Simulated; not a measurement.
# Geometry relaxation, with input and output: Ta4N5 (part 2 of 2)

The same run, continued: Ta4N5 (I4/m, 9 atoms in the cell); DFT r2SCAN, scalar-relativistic, plane waves, PAW, no spin polarisation; cutoff 500 eV, 10×10×10 k-mesh, Gaussian smearing of 0.1 eV. The structure derives from a Materials Project entry. It belongs to a series of runs on one base structure; here: relaxed at 4 GPa.

Geometry of the input (Å; fractional positions):
```
-3.4182  3.4182  2.1234
3.4182  -3.4182  2.1234
3.4182  3.4182  -2.1234
Ta 0.7830  0.6056  0.3886
Ta 0.3944  0.7830  0.1774
Ta 0.6056  0.2170  0.8226
Ta 0.2170  0.3944  0.6114
N  0.5000  0.5000  0.0000
N  0.9084  0.3083  0.2167
N  0.6917  0.9084  0.6000
N  0.3083  0.0916  0.4000
N  0.0916  0.6917  0.7833
```

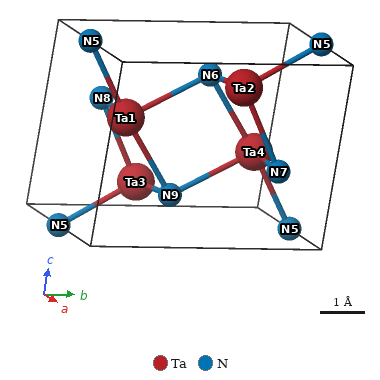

**Figure 1.** The geometry at step 3 of the log (ball-and-stick view of the reduced cell, seen slightly off an axis; atoms are numbered from 1 in the order of the input).

```
basis re-selected at this cell: Δ(F+E_penalty+E_count) = +5.894e-6 eV, ΔP = +0.000 GPa vs the last step (what re-selecting the basis moved, of the pressure what is left beyond the Pulay correction that the steps carried, after the strain that the cell walked since its last selection, with what the two solves' SCF thresholds leave and, on support functions, any second-order correction that the steps lacked; it is no measure of the basis error at this ecutwfc). This SCF's stress stands 3.13e-2 GPa from its target on what of the cell is left free (relax.cell.stress_tol is 8.00e-2 GPa) and its largest allowed force component is 5.45e-3 eV/Å (relax.f_tol is 8.00e-3 eV/Å): within both
SCF converged after 4 iterations
Free energy (F): -41712.738118 eV
Harris-Foulkes:  -41712.738118 eV  (|F-HF|=8.00e-11)
Internal energy: -41712.729871 eV  (E = F + TS)
E sigma→0 (E₀):  -41712.733995 eV
Entropy (-TS):   -0.008246 eV (-0.916 meV/atom)
Fermi energy:    18.511533 eV
--- Per-component energies (eV) ---
  E_band       = -399.201144
  E_kinetic    = 2137.163185
  E_local      = -3206.497024  (includes V_loc(G=0)·N_el)
  E_nonlocal   = 284.256690
  E_hartree    = 1108.848195
  E_xc         = -1122.333724
  E_vxc        = -1318.172996  (∫ρ·V_xc dr)
  E_paw        = -34337.873233  (= ΣΔE_a)
  E_vpaw       = -582.146256  (= ΣTr[D̂ρ^β])
  E_aug_tail   = 0.000435  (compensation charges beyond the density's cutoff)
  E_vtau       = 68.498462  (kinetic-family band-sum trace: ∫τ·v_τ [+ j·A + Jᵃ·Aᵃ] dr)
  E_ewald      = -6573.121451
  E_core_change = -3.172944  (= ΣΔE_core)
  E_smearing   = -0.008246  (= −TS)
  E_closure    = 0.000000  (closes the sum)
  Σ components = -41712.738118   (vs F -41712.738118, Δ=0.00e0)
--- Forces (eV/Å), atoms counted from 1 ---
  atom   1  Ta     0.00545101     0.00052334    -0.00000000
  atom   2  Ta     0.00052334    -0.00545101     0.00000000
  atom   3  Ta    -0.00052334     0.00545101     0.00000000
  atom   4  Ta    -0.00545101    -0.00052334     0.00000000
  atom   5  N     -0.00000000     0.00000000     0.00000000
  atom   6  N     -0.00012451     0.00198213    -0.00000000
  atom   7  N      0.00198213     0.00012451     0.00000000
  atom   8  N     -0.00198213    -0.00012451    -0.00000000
  atom   9  N      0.00012451    -0.00198213     0.00000000
  max |Σ_I F_I| component: 3.47e-18 eV/Å
--- Stress (GPa, compression-positive) ---
        3.989035       0.000000       0.000000
       -0.000000       3.989035      -0.000000
        0.000000      -0.000000       4.031268
  P = ⅓ Tr σ = 4.0031 GPa (40.031 kbar)
--- Band table (eV; the first three rows and the last of 144) ---
  k-point 0: bands = ["-52.7202", "-52.6419", "-52.6347", "-52.6347", "-18.9797", "-18.9737", "-18.8236", "-18.8236", "-18.8041", "-18.8041", "-18.6014", "-18.4877", "-18.4284", "-18.3805", "-18.2645", "-18.2645", "-0.5083", "1.2864", "1.2864", "1.7162", "1.9961", "10.7844", "10.7844", "11.2779", "11.5036", "11.7694", "12.3290", "12.3290", "12.5127", "12.6263", "13.1774", "13.1774", "13.7453", "15.5082", "15.6151", "15.6151", "17.0308", "17.0308", "17.4136", "19.0947", "19.5669", "19.6911", "19.6911", "20.0332", "20.0332", "20.3354", "21.0503", "22.3727"]
  k-point 1: bands = ["-52.7186", "-52.6463", "-52.6346", "-52.6320", "-18.9888", "-18.9617", "-18.8382", "-18.8126", "-18.8048", "-18.8046", "-18.5896", "-18.4779", "-18.4300", "-18.3829", "-18.2808", "-18.2645", "-0.4479", "1.2265", "1.2857", "1.6881", "2.0157", "10.6707", "10.7052", "11.4490", "11.5281", "11.7218", "12.2911", "12.5014", "12.6318", "12.6909", "13.1639", "13.2353", "13.6446", "15.2899", "15.4092", "15.5414", "16.9435", "17.0070", "17.5711", "18.8592", "19.4990", "19.7137", "19.8871", "20.0361", "20.2115", "20.5529", "21.2265", "22.4367"]
  k-point 2: bands = ["-52.7140", "-52.6545", "-52.6343", "-52.6288", "-19.0076", "-18.9226", "-18.8740", "-18.8320", "-18.8061", "-18.7640", "-18.5608", "-18.4568", "-18.4339", "-18.3904", "-18.3260", "-18.2646", "-0.2750", "1.0938", "1.2820", "1.6051", "2.0359", "10.5165", "10.6046", "11.5962", "11.5978", "11.8257", "12.3055", "12.6483", "12.7320", "13.0144", "13.1255", "13.4024", "13.4778", "14.6037", "15.1771", "15.3775", "16.6140", "16.9290", "17.8228", "18.7743", "19.5321", "19.6811", "19.8233", "20.0842", "20.8540", "20.8791", "21.6609", "22.4013"]
  k-point 143: bands = ["-52.6764", "-52.6764", "-52.6452", "-52.6339", "-18.9979", "-18.9960", "-18.8508", "-18.7632", "-18.7632", "-18.6340", "-18.5414", "-18.5414", "-18.4778", "-18.4778", "-18.3672", "-18.2345", "0.8106", "0.9788", "0.9788", "1.1759", "1.7362", "10.6188", "10.6188", "11.0150", "11.0590", "12.1416", "13.2273", "13.2273", "13.2721", "13.3770", "13.4191", "13.4191", "13.4689", "14.3960", "14.6236", "14.6236", "15.0322", "16.3580", "16.6645", "18.0200", "18.0200", "21.1360", "21.3217", "21.3217", "21.8952", "21.9787", "21.9787", "22.1091"]
--- Relaxed structure (3 steps of the walk, 3 accepted, 1 SCFs on fresh bases) ---
  F+E_penalty+E_count = -41712.73811789 eV   max|allowed force component| = 5.451e-3 eV/Å   (the final SCF, on the basis selected at the relaxed cell)
  cell:  # Å, volume = 99.2275 Å³
    - [-3.4170176885268453, 3.4170176885268453, 2.124602817870568]
    - [3.4170176885268453, -3.4170176885268453, 2.124602817870568]
    - [3.4170176885268453, 3.4170176885268453, -2.124602817870568]
  atoms:
    - { symbol: Ta, position: [0.783274635639337, 0.6055444041941609, 0.3888190398334976] }
    - { symbol: Ta, position: [0.39445559580583933, 0.783274635639337, 0.17773023144517602] }
    - { symbol: Ta, position: [0.6055444041941609, 0.21672536436066311, 0.822269768554824] }
    - { symbol: Ta, position: [0.21672536436066317, 0.39445559580583933, 0.6111809601665024] }
    - { symbol: N, position: [0.5, 0.5, -4.845845899723117e-21] }
    - { symbol: N, position: [0.9085644763178878, 0.3075759956354265, 0.21614047195331454] }
    - { symbol: N, position: [0.6924240043645734, 0.908564476317888, 0.6009884806824614] }
    - { symbol: N, position: [0.3075759956354266, 0.09143552368211194, 0.39901151931753853] }
    - { symbol: N, position: [0.09143552368211198, 0.6924240043645734, 0.7838595280466853] }
```

### Trajectory as extended XYZ (Å, eV, eV/Å), 4 frames, from step=1 to step=4
```
9
Lattice="-3.4182 3.4182 2.1234 3.4182 -3.4182 2.1234 3.4182 3.4182 -2.1234" Properties=species:S:1:pos:R:3:forces:R:3 step=1 energy=-41712.73759 pressure_GPa=4.23
Ta    0.7218    1.9347    2.1234    0.0087   0.0385   0.0000
Ta    1.9347   -0.7218    2.1234    0.0385  -0.0087   0.0000
Ta    1.4836    4.1400    0.0000   -0.0385   0.0087   0.0000
Ta    2.6965    1.4836    0.0000   -0.0087  -0.0385   0.0000
N     0.0000    0.0000    2.1234    0.0000   0.0000   0.0000
N    -1.3104    2.7917    2.1234   -0.0551   0.0341   0.0000
N     2.7917    1.3104    2.1234    0.0341   0.0551   0.0000
N     0.6266    2.1078    0.0000   -0.0341  -0.0551   0.0000
N     4.7287    0.6266    0.0000    0.0551  -0.0341   0.0000
9
Lattice="-3.4171 3.4171 2.1248 3.4171 -3.4171 2.1248 3.4171 3.4171 -2.1248" Properties=species:S:1:pos:R:3:forces:R:3 step=2 energy=-41712.73825 pressure_GPa=3.93
Ta    0.7199    1.9360    2.1248    0.0335   0.0041   0.0000
Ta    1.9360   -0.7199    2.1248    0.0041  -0.0335   0.0000
Ta    1.4811    4.1370    0.0000   -0.0041   0.0335   0.0000
Ta    2.6971    1.4811    0.0000   -0.0335  -0.0041   0.0000
N     0.0000    0.0000    2.1248    0.0000   0.0000   0.0000
N    -1.3162    2.7920    2.1248    0.0115   0.0028   0.0000
N     2.7920    1.3162    2.1248    0.0028  -0.0115   0.0000
N     0.6251    2.1009    0.0000   -0.0028   0.0115   0.0000
N     4.7332    0.6251    0.0000   -0.0115  -0.0028   0.0000
9
Lattice="-3.4170 3.4170 2.1246 3.4170 -3.4170 2.1246 3.4170 3.4170 -2.1246" Properties=species:S:1:pos:R:3:forces:R:3 step=3 energy=-41712.73812 pressure_GPa=4.00
Ta    0.7213    1.9359    2.1246    0.0053   0.0005   0.0000
Ta    1.9359   -0.7213    2.1246    0.0005  -0.0053   0.0000
Ta    1.4811    4.1383    0.0000   -0.0005   0.0053   0.0000
Ta    2.6957    1.4811    0.0000   -0.0053  -0.0005   0.0000
N     0.0000    0.0000    2.1246    0.0000   0.0000   0.0000
N    -1.3150    2.7921    2.1246   -0.0002   0.0020   0.0000
N     2.7921    1.3150    2.1246    0.0020   0.0002   0.0000
N     0.6249    2.1020    0.0000   -0.0020  -0.0002   0.0000
N     4.7321    0.6249    0.0000    0.0002  -0.0020   0.0000
9
Lattice="-3.4170 3.4170 2.1246 3.4170 -3.4170 2.1246 3.4170 3.4170 -2.1246" Properties=species:S:1:pos:R:3:forces:R:3 step=4 energy=-41712.73812 pressure_GPa=4.00
Ta    0.7213    1.9359    2.1246    0.0055   0.0005   0.0000
Ta    1.9359   -0.7213    2.1246    0.0005  -0.0055   0.0000
Ta    1.4811    4.1383    0.0000   -0.0005   0.0055   0.0000
Ta    2.6957    1.4811    0.0000   -0.0055  -0.0005   0.0000
N     0.0000    0.0000    2.1246    0.0000   0.0000   0.0000
N    -1.3150    2.7921    2.1246   -0.0001   0.0020   0.0000
N     2.7921    1.3150    2.1246    0.0020   0.0001   0.0000
N     0.6249    2.1020    0.0000   -0.0020  -0.0001   0.0000
N     4.7321    0.6249    0.0000    0.0001  -0.0020   0.0000
```

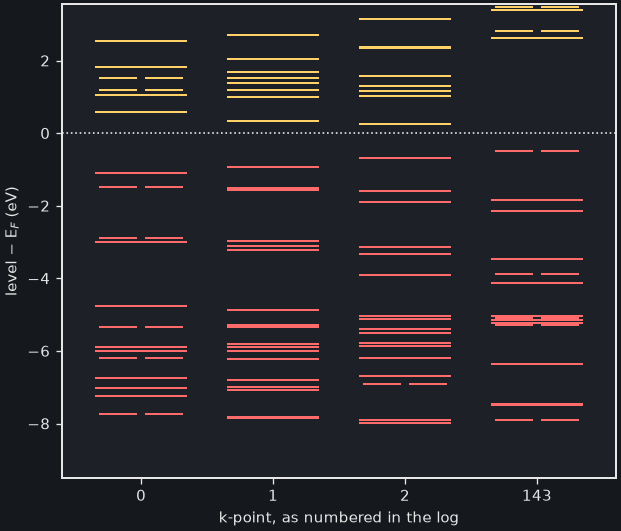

**Figure 2.** Kohn–Sham levels near the Fermi level (dotted) at the few k-points that the log prints; levels within 0.02 eV of each other stand side by side. The system is metallic on the full mesh.

### Results in brief

| quantity | value |
| --- | --- |
| outcome | converged |
| space group (tolerance 0.01 Å) | I4/m (87) |
| electrons treated | 77 |
| free energy | −41712.7381 eV |
| Fermi energy | 18.512 eV |
| gap on the k-point mesh | none (metallic) |
| pressure | 4.00 GPa |
| final volume | 99.23 Å³ |
| largest force (length of the vector) at the end | 0.005 eV/Å |
| final cell | a = 5.279 Å, b = 5.279 Å, c = 5.279 Å, α = 99.32°, β = 99.32°, γ = 132.53° |
| wall time | 2.9 min (CPU time 5.6 min) |
| peak memory | 1.1 GiB |

### Remarks

Spin–orbit coupling is left out, which matters for Ta. The cell holds an odd number of electrons but the run has no spin polarisation.

Hardware used: 2 threads of virtual AMD Turin (Zen 5). The host was shared with other jobs. The program was a development build.
